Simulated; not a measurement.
# Run report: MoTe2, geometry relaxation (part 2 of 2)

Continued. System: MoTe2 (P6₃/mmc, 6 atoms in the cell). Method: DFT PBE, scalar-relativistic, plane waves, PAW, no spin polarisation; cutoff 420 eV, 12×12×2 k-mesh, Gaussian smearing of 0.02 eV. The structure was made by swapping elements on the sites of another compound; it need not be a known phase. It belongs to a series of runs on one base structure; here: S -> Te on all its sites, cell and atoms relaxed.

Geometry of the input (Å; fractional positions):
```
3.5539  0.0000  0.0000
-1.7770  3.0778  0.0000
0.0000  0.0000  16.4026
Mo 0.6667  0.3333  0.2500
Mo 0.3333  0.6667  0.7500
Te 0.6667  0.3333  0.6396
Te 0.3333  0.6667  0.3604
Te 0.6667  0.3333  0.8604
Te 0.3333  0.6667  0.1396
```

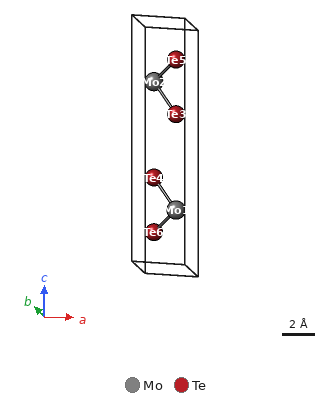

*The geometry at step 4 of the log (ball-and-stick view of the cell of the calculation, seen slightly off an axis; atoms are numbered from 1 in the order of the input).*

Log, continued:
```
SCF iter   1: F=—  HF=-37833.486545 eV  |F-HF|=—  |Δ(HF+E_count)|=         —  Δρ=2.61e-3  dr2=1.44e-2  ethr=1.58e-5  ⟨swp⟩=3.1  Hψ=11034  notcnv=0
preconditioner: auto → Resta (q_TF=auto, 2.466 Å⁻¹)  ε∞=6.5  [insulator: Δε(μ)=1.031 eV  Ē_g=7.290 eV  σ=0.020 eV  W_gap=1.00  n_scr=54 (ndim 8)  ℏωp=17.2 eV  f_vac=0.121  D(μ)=0.00/eV (n_scr^D=0)  ε∞_Penn≈6.5]
SCF iter   2: F=—  HF=-37833.484800 eV  |F-HF|=—  |Δ(HF+E_count)|=   1.74e-3  Δρ=1.37e-3  dr2=4.63e-3  ethr=1.56e-5  ⟨swp⟩=2.1  Hψ=2855  notcnv=0
SCF iter   3: F=—  HF=-37833.484417 eV  |F-HF|=—  |Δ(HF+E_count)|=   3.82e-4  Δρ=8.28e-4  dr2=1.03e-3  ethr=5.03e-6  ⟨swp⟩=2.0  Hψ=2486  notcnv=0
SCF iter   4: F=—  HF=-37833.484390 eV  |F-HF|=—  |Δ(HF+E_count)|=   2.73e-5  Δρ=3.81e-4  dr2=2.39e-4  ethr=1.12e-6  ⟨swp⟩=1.1  Hψ=2131  notcnv=0
SCF iter   5: F=—  HF=-37833.484425 eV  |F-HF|=—  |Δ(HF+E_count)|=   3.51e-5  Δρ=8.47e-5  dr2=1.71e-5  ethr=2.60e-7  ⟨swp⟩=2.6  Hψ=3525  notcnv=0
SCF iter   6: F=—  HF=-37833.484434 eV  |F-HF|=—  |Δ(HF+E_count)|=   8.74e-6  Δρ=1.62e-5  dr2=1.38e-6  ethr=1.86e-8  ⟨swp⟩=2.0  Hψ=2686  notcnv=0
SCF iter   7: F=-37833.484435 eV  HF=-37833.484435 eV  |F-HF|=6.91e-8  |Δ(HF+E_count)|=   1.03e-6  Δρ=4.98e-6  dr2=1.07e-7  ethr=6.52e-10  ⟨swp⟩=7.0  Hψ=8354  notcnv=0
SCF 7 converged in 7 iterations: F = -37833.484435 eV  dr2 = 1.07e-7
relax step   7: F+E_penalty+E_count = -37833.48443504 eV  Δ(F+E_penalty+E_count) = -2.482e-3 eV  max|allowed force component| = 5.121e-2 eV/Å  Δτ_max = 0.0436 Å  P = +0.133 GPa  Ω = 168.599 Å³  energy of the carried Pulay correction = +1.784e-3 eV  (7 SCF iters, dr2 threshold 6.00e-7 eV, accepted)
Crystal: 6 atoms, lattice volume = 168.947 Å³
iter 1 solved again at ethr=1.18e-7 eV; its pass at ethr=3.10e-3 eV (dr2=1.08e-4 eV) is discarded
SCF iter   1: F=—  HF=-37833.484775 eV  |F-HF|=—  |Δ(HF+E_count)|=         —  Δρ=2.17e-4  dr2=6.99e-5  ethr=1.18e-7  ⟨swp⟩=3.0  Hψ=10397  notcnv=0
preconditioner: auto → Resta (q_TF=auto, 2.465 Å⁻¹)  ε∞=6.6  [insulator: Δε(μ)=1.024 eV  Ē_g=7.268 eV  σ=0.020 eV  W_gap=1.00  n_scr=54 (ndim 8)  ℏωp=17.1 eV  f_vac=0.123  D(μ)=0.00/eV (n_scr^D=0)  ε∞_Penn≈6.6]
SCF iter   2: F=—  HF=-37833.484787 eV  |F-HF|=—  |Δ(HF+E_count)|=   1.27e-5  Δρ=1.21e-4  dr2=2.69e-5  ethr=7.59e-8  ⟨swp⟩=1.3  Hψ=2143  notcnv=0
SCF iter   3: F=—  HF=-37833.484787 eV  |F-HF|=—  |Δ(HF+E_count)|=   4.07e-7  Δρ=8.08e-5  dr2=2.71e-5  ethr=2.93e-8  ⟨swp⟩=2.0  Hψ=2625  notcnv=0
SCF iter   4: F=—  HF=-37833.484784 eV  |F-HF|=—  |Δ(HF+E_count)|=   3.01e-6  Δρ=1.42e-5  dr2=4.43e-7  ethr=2.93e-8  ⟨swp⟩=2.0  Hψ=2258  notcnv=0
SCF iter   5: F=-37833.484784 eV  HF=-37833.484784 eV  |F-HF|=4.25e-8  |Δ(HF+E_count)|=   1.07e-7  Δρ=5.08e-6  dr2=6.13e-8  ethr=3.24e-10  ⟨swp⟩=6.2  Hψ=7808  notcnv=0
SCF 8 converged in 5 iterations: F = -37833.484784 eV  dr2 = 6.13e-8
relax step   8: F+E_penalty+E_count = -37833.48478421 eV  Δ(F+E_penalty+E_count) = -3.492e-4 eV  max|allowed force component| = 1.499e-2 eV/Å  Δτ_max = 0.0003 Å  P = -0.074 GPa  Ω = 168.947 Å³  energy of the carried Pulay correction = +1.725e-3 eV  (5 SCF iters, dr2 threshold 2.99e-7 eV, accepted)
Crystal: 6 atoms, lattice volume = 168.575 Å³
iter 1 solved again at ethr=7.08e-8 eV; its pass at ethr=3.10e-3 eV (dr2=6.51e-5 eV) is discarded
SCF iter   1: F=—  HF=-37833.484870 eV  |F-HF|=—  |Δ(HF+E_count)|=         —  Δρ=1.78e-4  dr2=5.24e-5  ethr=7.08e-8  ⟨swp⟩=3.0  Hψ=10129  notcnv=0
preconditioner: auto → Resta (q_TF=auto, 2.466 Å⁻¹)  ε∞=6.6  [insulator: Δε(μ)=1.022 eV  Ē_g=7.273 eV  σ=0.020 eV  W_gap=1.00  n_scr=54 (ndim 8)  ℏωp=17.2 eV  f_vac=0.122  D(μ)=0.00/eV (n_scr^D=0)  ε∞_Penn≈6.6]
SCF iter   2: F=—  HF=-37833.484878 eV  |F-HF|=—  |Δ(HF+E_count)|=   7.74e-6  Δρ=9.58e-5  dr2=1.75e-5  ethr=5.70e-8  ⟨swp⟩=2.5  Hψ=2850  notcnv=0
SCF iter   3: F=—  HF=-37833.484909 eV  |F-HF|=—  |Δ(HF+E_count)|=   3.16e-5  Δρ=5.72e-5  dr2=6.71e-6  ethr=1.90e-8  ⟨swp⟩=2.1  Hψ=2378  notcnv=0
SCF iter   4: F=—  HF=-37833.484909 eV  |F-HF|=—  |Δ(HF+E_count)|=   4.33e-7  Δρ=1.08e-5  dr2=3.10e-7  ethr=7.29e-9  ⟨swp⟩=2.0  Hψ=2379  notcnv=0
SCF iter   5: F=—  HF=-37833.484909 eV  |F-HF|=—  |Δ(HF+E_count)|=   1.13e-7  Δρ=4.05e-6  dr2=4.83e-8  ethr=3.37e-10  ⟨swp⟩=2.0  Hψ=2617  notcnv=0
SCF iter   6: F=-37833.484909 eV  HF=-37833.484909 eV  |F-HF|=1.56e-9  |Δ(HF+E_count)|=   4.39e-8  Δρ=1.06e-6  dr2=5.78e-9  ethr=3.85e-11  ⟨swp⟩=5.5  Hψ=7348  notcnv=0
SCF 9 converged in 6 iterations: F = -37833.484909 eV  dr2 = 5.78e-9
relax step   9: F+E_penalty+E_count = -37833.48490903 eV  Δ(F+E_penalty+E_count) = -1.248e-4 eV  max|allowed force component| = 6.491e-5 eV/Å  Δτ_max = 0.0029 Å  P = -0.005 GPa  Ω = 168.575 Å³  energy of the carried Pulay correction = +1.788e-3 eV  (6 SCF iters, dr2 threshold 3.54e-8 eV, accepted)
Basis set: ecut = 420 eV, 3273 PW (Γ), exchange–correlation on 48×48×216 points (8 copies of the dense FFT grid, shifted against one another)
Initial wavefunctions: pseudopotential atomic-orbital guess (no wavefunctions were taken with the density)
iter 1 solved again at ethr=1.18e-7 eV; its pass at ethr=3.10e-3 eV (dr2=1.08e-4 eV) is discarded
SCF iter   1: F=—  HF=-37833.483156 eV  |F-HF|=—  |Δ(HF+E_count)|=         —  Δρ=9.06e-5  dr2=1.85e-6  ethr=1.18e-7  ⟨swp⟩=4.1  Hψ=14458  notcnv=0
preconditioner: auto → Resta (q_TF=auto, 2.466 Å⁻¹)  ε∞=6.6  [insulator: Δε(μ)=1.022 eV  Ē_g=7.273 eV  σ=0.020 eV  W_gap=1.00  n_scr=54 (ndim 8)  ℏωp=17.2 eV  f_vac=0.123  D(μ)=0.00/eV (n_scr^D=0)  ε∞_Penn≈6.6]
SCF iter   2: F=—  HF=-37833.483179 eV  |F-HF|=—  |Δ(HF+E_count)|=   2.37e-5  Δρ=4.62e-5  dr2=4.65e-7  ethr=2.01e-9  ⟨swp⟩=2.1  Hψ=3707  notcnv=0
SCF iter   3: F=—  HF=-37833.483180 eV  |F-HF|=—  |Δ(HF+E_count)|=   8.72e-7  Δρ=7.28e-6  dr2=3.58e-8  ethr=5.05e-10  ⟨swp⟩=2.0  Hψ=3871  notcnv=0
SCF iter   4: F=—  HF=-37833.483180 eV  |F-HF|=—  |Δ(HF+E_count)|=   2.52e-8  Δρ=3.29e-6  dr2=5.16e-8  ethr=3.89e-11  ⟨swp⟩=2.0  Hψ=2635  notcnv=0
SCF iter   5: F=-37833.483180 eV  HF=-37833.483180 eV  |F-HF|=1.89e-10  |Δ(HF+E_count)|=   5.04e-9  Δρ=4.12e-7  dr2=2.09e-10  ethr=1.00e-12  ⟨swp⟩=4.8  Hψ=8151  notcnv=0
SCF 10 converged in 5 iterations: F = -37833.483180 eV  dr2 = 2.09e-10
relax step  10: F+E_penalty+E_count = -37833.48318034 eV  Δ(F+E_penalty+E_count) = +1.729e-3 eV  max|allowed force component| = 5.758e-5 eV/Å  Δτ_max = 0.0000 Å  P = -0.006 GPa  Ω = 168.575 Å³  stress off target by 1.27e-2 GPa  SCF on the basis re-selected at this cell (its energy is not comparable with the rows above)  (5 SCF iters)
basis re-selected at this cell: Δ(F+E_penalty+E_count) = +1.729e-3 eV, ΔP = -0.001 GPa vs the last step (what re-selecting the basis moved, of the pressure what is left beyond the Pulay correction that the steps carried, after the strain that the cell walked since its last selection, with what the two solves' SCF thresholds leave and, on support functions, any second-order correction that the steps lacked; it is no measure of the basis error at this ecutwfc). The dense FFT grid was sized anew with the basis: this SCF ran on 24×24×108 points, the steps before it on 24×24×120, so part of this shift can come from that change (see relax.cell in the input reference). This SCF's stress stands 1.27e-2 GPa from its target on what of the cell is left free (relax.cell.stress_tol is 1.00e-1 GPa) and its largest allowed force component is 5.76e-5 eV/Å (relax.f_tol is 1.00e-2 eV/Å): within both
SCF converged after 5 iterations
Free energy (F): -37833.483180 eV
Harris-Foulkes:  -37833.483180 eV  (|F-HF|=1.89e-10)
Internal energy: -37833.483180 eV  (E = F + TS)
E sigma→0 (E₀):  -37833.483180 eV
Fermi energy:    10.949411 eV
--- Per-component energies (eV) ---
  E_band       = -1316.373025
  E_kinetic    = 1605.450153
  E_local      = -9340.432573  (includes V_loc(G=0)·N_el)
  E_nonlocal   = -952.869699
  E_hartree    = 5028.144439
  E_xc         = -864.026674
  E_vxc        = -874.511379  (∫ρ·V_xc dr)
  E_paw        = -25053.802070  (= ΣΔE_a)
  E_vpaw       = -1810.298100  (= ΣTr[D̂ρ^β])
  E_aug_tail   = -0.000626  (compensation charges beyond the density's cutoff)
  E_ewald      = -8255.946130
  E_smearing   = -0.000000  (= −TS)
  E_closure    = -0.000000  (closes the sum)
  Σ components = -37833.483180   (vs F -37833.483180, Δ=0.00e0)
--- Forces (eV/Å), atoms counted from 1 ---
  atom   1  Mo     0.00000000     0.00000000     0.00000000
  atom   2  Mo    -0.00000000    -0.00000000    -0.00000000
  atom   3  Te     0.00000000     0.00000000    -0.00005758
  atom   4  Te    -0.00000000    -0.00000000     0.00005758
  atom   5  Te     0.00000000     0.00000000     0.00005758
  atom   6  Te    -0.00000000    -0.00000000    -0.00005758
  max |Σ_I F_I| component: 3.47e-18 eV/Å
--- Stress (GPa, compression-positive) ---
       -0.002229      -0.000000       0.000000
       -0.000000      -0.002229      -0.000000
        0.000000      -0.000000      -0.012687
  P = ⅓ Tr σ = -0.0057 GPa (-0.057 kbar)
--- Band table (eV; the first three rows and the last of 38) ---
  k-point 0: bands = ["-50.2932", "-50.2932", "-26.1147", "-26.1147", "-26.1146", "-26.1146", "-26.1044", "-26.1044", "-26.1044", "-26.1044", "-26.0473", "-26.0473", "-26.0471", "-26.0471", "-26.0368", "-26.0368", "-26.0367", "-26.0367", "-26.0238", "-26.0235", "-26.0152", "-26.0149", "-24.4348", "-24.4348", "-24.3103", "-24.3103", "-24.3103", "-24.3103", "-2.1780", "-2.0902", "-1.2786", "-1.1351", "5.1944", "5.7520", "8.0259", "8.7587", "8.7587", "8.7624", "8.7624", "9.4829", "9.5222", "9.5222", "9.5305", "9.5305", "9.6828", "10.2927", "13.4113", "13.4113", "13.4474", "13.4474", "13.6646", "13.6646", "13.7332", "13.7332", "15.5236", "16.5474"]
  k-point 1: bands = ["-50.2932", "-50.2932", "-26.1147", "-26.1147", "-26.1147", "-26.1147", "-26.1044", "-26.1044", "-26.1044", "-26.1044", "-26.0472", "-26.0472", "-26.0472", "-26.0472", "-26.0367", "-26.0367", "-26.0367", "-26.0367", "-26.0236", "-26.0236", "-26.0150", "-26.0150", "-24.4348", "-24.4348", "-24.3103", "-24.3103", "-24.3103", "-24.3103", "-2.1371", "-2.1371", "-1.2041", "-1.2041", "5.4384", "5.4384", "8.6218", "8.6218", "8.7605", "8.7605", "8.7605", "8.7605", "9.5263", "9.5263", "9.5263", "9.5263", "10.1477", "10.1477", "13.4270", "13.4270", "13.4270", "13.4270", "13.7012", "13.7012", "13.7012", "13.7012", "16.0852", "16.0852"]
  k-point 2: bands = ["-50.2927", "-50.2927", "-26.1140", "-26.1140", "-26.1132", "-26.1132", "-26.1054", "-26.1054", "-26.1032", "-26.1032", "-26.0478", "-26.0477", "-26.0475", "-26.0474", "-26.0385", "-26.0384", "-26.0369", "-26.0368", "-26.0232", "-26.0230", "-26.0145", "-26.0142", "-24.4306", "-24.4306", "-24.3187", "-24.3187", "-24.3118", "-24.3118", "-2.0846", "-1.9972", "-1.2122", "-1.0715", "5.2988", "5.8540", "7.9505", "8.5458", "8.5518", "8.8346", "8.8400", "8.9636", "9.3959", "9.4062", "9.5228", "9.6995", "9.9178", "10.2396", "13.0498", "13.0612", "13.1464", "13.2286", "13.4562", "13.4814", "13.5392", "13.5400", "15.8567", "16.9877"]
  k-point 37: bands = ["-50.2844", "-50.2844", "-26.1171", "-26.1171", "-26.0980", "-26.0980", "-26.0939", "-26.0939", "-26.0934", "-26.0934", "-26.0654", "-26.0654", "-26.0549", "-26.0549", "-26.0418", "-26.0418", "-26.0418", "-26.0418", "-26.0173", "-26.0173", "-26.0040", "-26.0040", "-24.4127", "-24.4127", "-24.3737", "-24.3737", "-24.3661", "-24.3661", "0.0783", "0.0783", "0.3054", "0.3054", "5.9595", "5.9595", "6.0881", "6.0881", "6.6555", "6.6555", "7.3307", "7.3307", "7.6336", "7.6336", "8.6584", "8.6584", "10.3917", "10.3917", "11.4738", "11.4738", "12.2521", "12.2521", "12.8703", "12.8703", "14.2359", "14.2359", "15.4395", "15.4395"]
--- Relaxed structure (9 steps of the walk, 8 accepted, 1 SCFs on fresh bases) ---
  F+E_penalty+E_count = -37833.48318034 eV   max|allowed force component| = 5.758e-5 eV/Å   (the final SCF, on the basis selected at the relaxed cell)
  cell:  # Å, volume = 168.5753 Å³
    - [3.5565681026466622, -2.8889174988091913e-11, 3.262482492321297e-29]
    - [-1.7782840512983127, 3.0800783271958747, -3.4778015765674975e-18]
    - [2.427119141493264e-32, -1.8534558794745363e-17, 15.388665097039087]
  atoms:
    - { symbol: Mo, position: [0.6666666666666667, 0.3333333333333334, 0.25] }
    - { symbol: Mo, position: [0.3333333333333334, 0.6666666666666667, 0.7499999999999999] }
    - { symbol: Te, position: [0.6666666666666667, 0.3333333333333334, 0.632500127890767] }
    - { symbol: Te, position: [0.3333333333333334, 0.6666666666666667, 0.367499872109233] }
    - { symbol: Te, position: [0.6666666666666667, 0.3333333333333334, 0.867499872109233] }
    - { symbol: Te, position: [0.3333333333333334, 0.6666666666666667, 0.132500127890767] }
```

Trajectory as extended XYZ (Å, eV, eV/Å), 10 frames, from step=1 to step=10:
```
6
Lattice="3.5539 0.0000 0.0000 -1.7770 3.0778 0.0000 0.0000 0.0000 16.4026" Properties=species:S:1:pos:R:3:forces:R:3 step=1 energy=-37833.47781 pressure_GPa=-0.06
Mo    1.7770    1.0259    4.1007    0.0000   0.0000   0.0000
Mo    0.0000    2.0518   12.3020    0.0000   0.0000   0.0000
Te    1.7770    1.0259   10.4917    0.0000   0.0000   0.0157
Te    0.0000    2.0518    5.9109    0.0000   0.0000  -0.0157
Te    1.7770    1.0259   14.1122    0.0000   0.0000  -0.0157
Te    0.0000    2.0518    2.2904    0.0000   0.0000   0.0157
6
Lattice="3.5594 0.0000 0.0000 -1.7797 3.0825 0.0000 0.0000 0.0000 16.3457" Properties=species:S:1:pos:R:3:forces:R:3 step=2 energy=-37833.47764 pressure_GPa=0.07 accepted=F
Mo    1.7797    1.0275    4.0864    0.0000   0.0000   0.0000
Mo    0.0000    2.0550   12.2592    0.0000   0.0000   0.0000
Te    1.7797    1.0275   10.4562    0.0000   0.0000  -0.0535
Te    0.0000    2.0550    5.8894    0.0000   0.0000   0.0535
Te    1.7797    1.0275   14.0623    0.0000   0.0000   0.0535
Te    0.0000    2.0550    2.2834    0.0000   0.0000  -0.0535
6
Lattice="3.5551 0.0000 0.0000 -1.7775 3.0788 0.0000 0.0000 0.0000 16.3749" Properties=species:S:1:pos:R:3:forces:R:3 step=3 energy=-37833.47807 pressure_GPa=-0.01
Mo    1.7775    1.0263    4.0937    0.0000   0.0000   0.0000
Mo    0.0000    2.0525   12.2812    0.0000   0.0000   0.0000
Te    1.7775    1.0263   10.4728    0.0000   0.0000  -0.0041
Te    0.0000    2.0525    5.9021    0.0000   0.0000   0.0041
Te    1.7775    1.0263   14.0895    0.0000   0.0000   0.0041
Te    0.0000    2.0525    2.2854    0.0000   0.0000  -0.0041
6
Lattice="3.5567 0.0000 0.0000 -1.7783 3.0802 0.0000 0.0000 0.0000 16.2844" Properties=species:S:1:pos:R:3:forces:R:3 step=4 energy=-37833.47870 pressure_GPa=0.03
Mo    1.7783    1.0267    4.0711    0.0000   0.0000   0.0000
Mo    0.0000    2.0534   12.2133    0.0000   0.0000   0.0000
Te    1.7783    1.0267   10.4072    0.0000   0.0000  -0.0261
Te    0.0000    2.0534    5.8772    0.0000   0.0000   0.0261
Te    1.7783    1.0267   14.0194    0.0000   0.0000   0.0261
Te    0.0000    2.0534    2.2650    0.0000   0.0000  -0.0261
6
Lattice="3.5599 0.0000 0.0000 -1.7799 3.0829 0.0000 0.0000 0.0000 15.9413" Properties=species:S:1:pos:R:3:forces:R:3 step=5 energy=-37833.48049 pressure_GPa=0.17
Mo    1.7799    1.0276    3.9853    0.0000   0.0000   0.0000
Mo    0.0000    2.0553   11.9560    0.0000   0.0000   0.0000
Te    1.7799    1.0276   10.1549    0.0000   0.0000  -0.0788
Te    0.0000    2.0553    5.7864    0.0000   0.0000   0.0788
Te    1.7799    1.0276   13.7571    0.0000   0.0000   0.0788
Te    0.0000    2.0553    2.1843    0.0000   0.0000  -0.0788
6
Lattice="3.5607 0.0000 0.0000 -1.7803 3.0836 0.0000 0.0000 0.0000 15.6948" Properties=species:S:1:pos:R:3:forces:R:3 step=6 energy=-37833.48195 pressure_GPa=0.21
Mo    1.7803    1.0279    3.9237    0.0000   0.0000   0.0000
Mo    0.0000    2.0557   11.7711    0.0000   0.0000   0.0000
Te    1.7803    1.0279    9.9711    0.0000   0.0000  -0.0897
Te    0.0000    2.0557    5.7237    0.0000   0.0000   0.0897
Te    1.7803    1.0279   13.5711    0.0000   0.0000   0.0897
Te    0.0000    2.0557    2.1237    0.0000   0.0000  -0.0897
6
Lattice="3.5593 0.0000 0.0000 -1.7796 3.0824 0.0000 0.0000 0.0000 15.3675" Properties=species:S:1:pos:R:3:forces:R:3 step=7 energy=-37833.48443 pressure_GPa=0.13
Mo    1.7796    1.0275    3.8419    0.0000   0.0000   0.0000
Mo    0.0000    2.0549   11.5256    0.0000   0.0000   0.0000
Te    1.7796    1.0275    9.7223    0.0000   0.0000  -0.0512
Te    0.0000    2.0549    5.6452    0.0000   0.0000   0.0512
Te    1.7796    1.0275   13.3289    0.0000   0.0000   0.0512
Te    0.0000    2.0549    2.0386    0.0000   0.0000  -0.0512
6
Lattice="3.5568 0.0000 0.0000 -1.7784 3.0803 0.0000 0.0000 0.0000 15.4206" Properties=species:S:1:pos:R:3:forces:R:3 step=8 energy=-37833.48478 pressure_GPa=-0.07
Mo    1.7784    1.0268    3.8551    0.0000   0.0000   0.0000
Mo    0.0000    2.0535   11.5654    0.0000   0.0000   0.0000
Te    1.7784    1.0268    9.7562    0.0000   0.0000   0.0150
Te    0.0000    2.0535    5.6644    0.0000   0.0000  -0.0150
Te    1.7784    1.0268   13.3747    0.0000   0.0000  -0.0150
Te    0.0000    2.0535    2.0459    0.0000   0.0000   0.0150
6
Lattice="3.5566 0.0000 0.0000 -1.7783 3.0801 0.0000 0.0000 0.0000 15.3887" Properties=species:S:1:pos:R:3:forces:R:3 step=9 energy=-37833.48491 pressure_GPa=-0.00
Mo    1.7783    1.0267    3.8472    0.0000   0.0000   0.0000
Mo    0.0000    2.0534   11.5415    0.0000   0.0000   0.0000
Te    1.7783    1.0267    9.7333    0.0000   0.0000   0.0001
Te    0.0000    2.0534    5.6553    0.0000   0.0000  -0.0001
Te    1.7783    1.0267   13.3497    0.0000   0.0000  -0.0001
Te    0.0000    2.0534    2.0390    0.0000   0.0000   0.0001
6
Lattice="3.5566 0.0000 0.0000 -1.7783 3.0801 0.0000 0.0000 0.0000 15.3887" Properties=species:S:1:pos:R:3:forces:R:3 step=10 energy=-37833.48318 pressure_GPa=-0.01
Mo    1.7783    1.0267    3.8472    0.0000   0.0000   0.0000
Mo    0.0000    2.0534   11.5415    0.0000   0.0000   0.0000
Te    1.7783    1.0267    9.7333    0.0000   0.0000  -0.0001
Te    0.0000    2.0534    5.6553    0.0000   0.0000   0.0001
Te    1.7783    1.0267   13.3497    0.0000   0.0000   0.0001
Te    0.0000    2.0534    2.0390    0.0000   0.0000  -0.0001
```

Results in brief:

- outcome: converged
- space group (tolerance 0.01 Å): P6₃/mmc (194)
- electrons treated: 92
- free energy: −37833.4832 eV
- Fermi energy: 10.949 eV
- gap on the k-point mesh: 1.02 eV
- pressure: −0.01 GPa
- final volume: 168.58 Å³
- largest force (length of the vector) at the end: under 0.001 eV/Å
- final cell: a = 3.557 Å, b = 3.557 Å, c = 15.389 Å, α = 90.00°, β = 90.00°, γ = 120.00°
- hardware: 1 thread of Arm Neoverse V2, 24 GiB of memory available, shared host
- wall time: 3.2 min
- peak memory: 0.59 GiB
